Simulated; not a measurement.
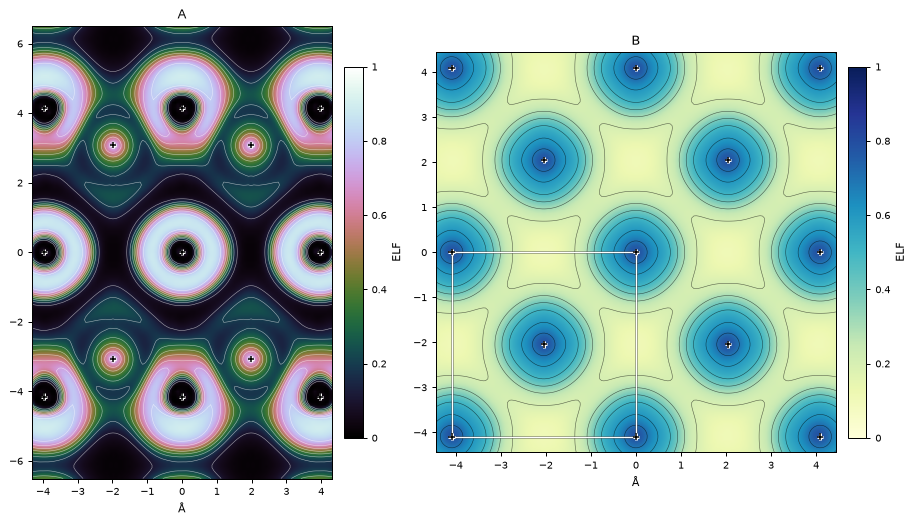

The electron localisation function of 2 systems, each on a plane through atoms (crosses mark nuclei in the plane).

These are results of DFT PBEsol, scalar-relativistic, plane waves, PAW, not measurements.

System 1: Au, the (010) plane of the conventional cell. Space group Fm-3m; computed without spin polarisation.

```cif
data_structure
_symmetry_space_group_name_H-M 'P 1'
_symmetry_Int_Tables_number 1
_cell_length_a 4.0910
_cell_length_b 4.0910
_cell_length_c 4.0910
_cell_angle_alpha 90.000
_cell_angle_beta 90.000
_cell_angle_gamma 90.000
_cell_volume 68.47
loop_
_atom_site_label
_atom_site_type_symbol
_atom_site_fract_x
_atom_site_fract_y
_atom_site_fract_z
_atom_site_occupancy
Au1 Au 0.00000 0.00000 0.00000 1
Au2 Au 0.50000 0.50000 0.00000 1
Au3 Au 0.50000 0.00000 0.50000 1
Au4 Au 0.00000 0.50000 0.50000 1
```

System 2: BaNi2P2, the (010) plane of the conventional cell. Space group I4/mmm; a structure from a database of computed crystals, not necessarily the ambient phase; changed on purpose from its base cell (volume × 1.10, shape and atoms relaxed); computed pressure about −6 GPa in this cell; computed without spin polarisation.

```
Ba Ni P
1.0
     3.97068    0.00000    0.00000
     0.00000    3.97068    0.00000
     0.00000    0.00000   12.31473
Ba Ni P
2 4 4
Direct
  0.00000 0.00000 0.00000
  0.50000 0.50000 0.50000
  0.00000 0.50000 0.25000
  0.50000 0.00000 0.75000
  0.50000 0.00000 0.25000
  0.00000 0.50000 0.75000
  0.50000 0.50000 0.16315
  0.00000 0.00000 0.66315
  0.00000 0.00000 0.33685
  0.50000 0.50000 0.83685
```

Which map belongs to which system?

Panel A is system 2, BaNi2P2: the plane holds Ba, Ni and P. Ni–P (2.26 Å): the ELF peaks at about 0.80 in the valence shell of P, 0.8 Å from its nucleus, and is about 0.50 at the midpoint. Panel B is system 1, Au: the plane holds Au. Au–Au (2.89 Å): the ELF is about 0.20 at the midpoint; no localised pair shows between them.

Wall times: PBEsol single point, 3.5 s on one thread of Intel Xeon Platinum 8488C (Sapphire Rapids); PBEsol fixed-volume relaxation (5 atoms), 30 s on 2 threads of AMD EPYC 9R45 (Zen 5). Launch command of the longer: `dft run input.yaml --threads 2 --pin off --max-ram 5120MiB --backend cpu --events-out ev --progress --plain --runs-dir out`. Each time covers all that its run computed. The hosts were shared, and the program was a development build.
